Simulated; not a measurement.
A periodic structure is given below.

```
CELL_PARAMETERS angstrom
4.10716 0.00000 0.00000
-2.05358 3.55691 0.00000
0.00000 0.00000 36.72257
ATOMIC_POSITIONS crystal
Se 0.33333 0.66667 0.42790
In 0.00000 0.00000 0.46192
In 0.00000 0.00000 0.53808
Se 0.33333 0.66667 0.57210
```

Question: What does this file describe?

Answer: Its composition is InSe. Counting shared atoms by their share gives 2 In, 2 Se, or 4 atoms. Each Se atom is coordinated by three In in a trigonal pyramidal arrangement at 2.68 Å. Each In atom has three Se and one In in a distorted tetrahedral arrangement (2.68 Å to Se, 2.80 Å to In) around it. The bonds build InSe layers parallel to (001).

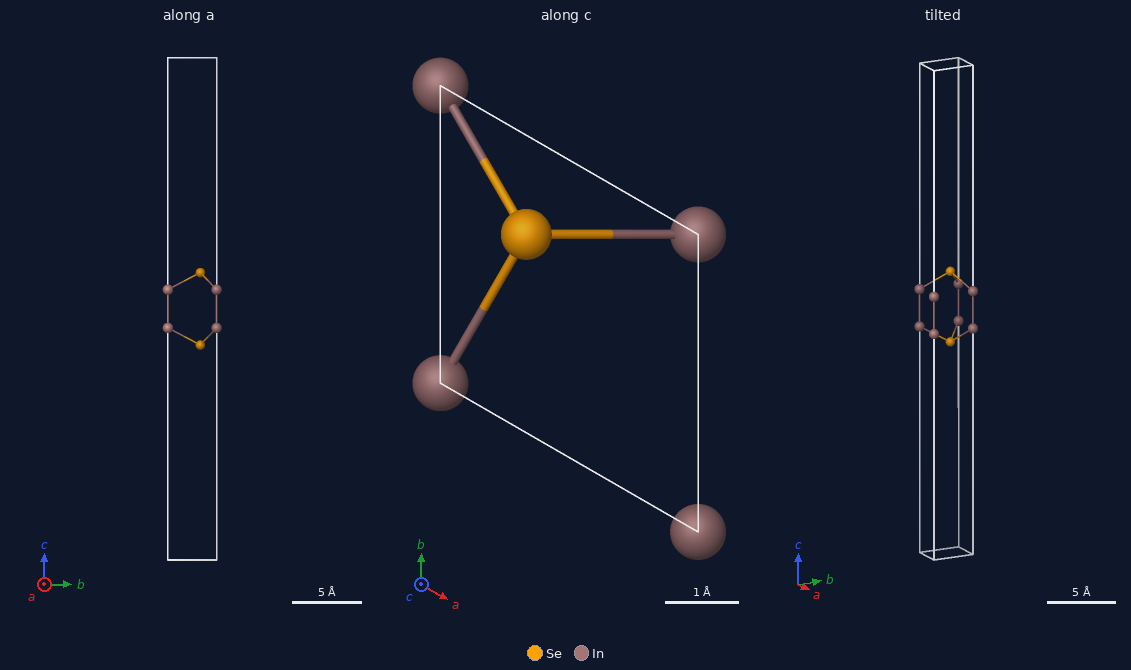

Ball-and-stick representation of a periodic structure, projected along the a axis, along the c axis and slightly off an axis. The edges of the simulation cell are marked.

Starting structure: a structure listed in the Materials Project, from which a slab or single sheet was cut. The cell was then strained or its atoms displaced on purpose. The atoms were relaxed in a fixed cell with DFT PBE+D3(BJ), scalar-relativistic, plane waves, PAW.

Time and hardware: the PBE+D3(BJ) relaxation behind this (4 atoms in its input) needed 75 s of wall time on 2 threads of Arm Neoverse V1, with a peak memory of 0.85 GiB. Launch command: `dft run input.yaml --threads 2 --pin off --max-ram 5120MiB --backend cpu --events-out ev --progress --plain --runs-dir out`. The host was shared with other jobs. The program was a development build.
